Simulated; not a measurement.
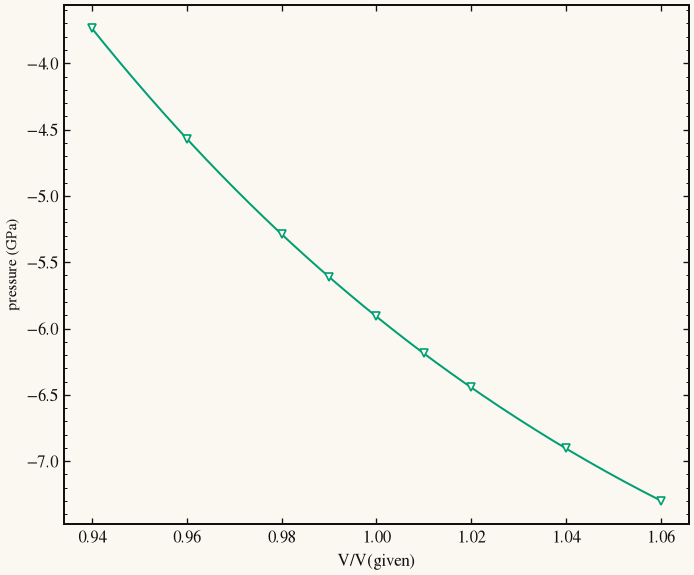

Plotted: pressure against V/V(given).

Calculation: periodic Kohn-Sham DFT of a crystal at fixed atoms, scaled to the stated factor times the given cell; pressure positive in compression. Level: PBEsol.

> For which of these solids was it computed?
A. SbAs, R-3m (No. 166), 25.3 Å³/atom
B. CuCl, P6_3mc (No. 186), 21.3 Å³/atom
C. GaN, Fm-3m (No. 225), 7.9 Å³/atom

B, CuCl: pressure from −7.297 GPa to −3.737 GPa. The others give: GaN, pressure from 34.1 GPa to 91.7 GPa; SbAs, pressure from −6.917 GPa to 0.012 GPa.

For CuCl, limits of the calculation: PAW files made with PBE; small gap, it may come from the mesh; the volumes run don't bracket the minimum of the energy, so any equilibrium value is extrapolated; the atomic fractions, and in a volume scan the shape, are frozen while scaling, which makes layered, chain and framework solids too stiff.

For GaN, limits of the calculation: cell far from its zero-pressure volume; the volumes run don't bracket the minimum of the energy, so any equilibrium value is extrapolated.

For SbAs, limits of the calculation: PAW files made with PBE; field gradient without spin-orbit coupling on heavy atoms; no gap: field gradients move with the k mesh; no spin-orbit coupling on heavy atoms; the atomic fractions, and in a volume scan the shape, are frozen while scaling, which makes layered, chain and framework solids too stiff.

Time and hardware: 26 timed runs behind this (inputs of 2 to 4 atoms) took 4 to 58 s of wall time each (median 7.5 s), on one thread of Arm Neoverse V2 or Intel Xeon 6975P-C (Granite Rapids). Launch command of the longest: `dft run input.yaml --threads 1 --pin off --max-ram 6144MiB --backend cpu --events-out ev --progress --plain --runs-dir out`. The hosts were shared with other jobs. The program was a development build.
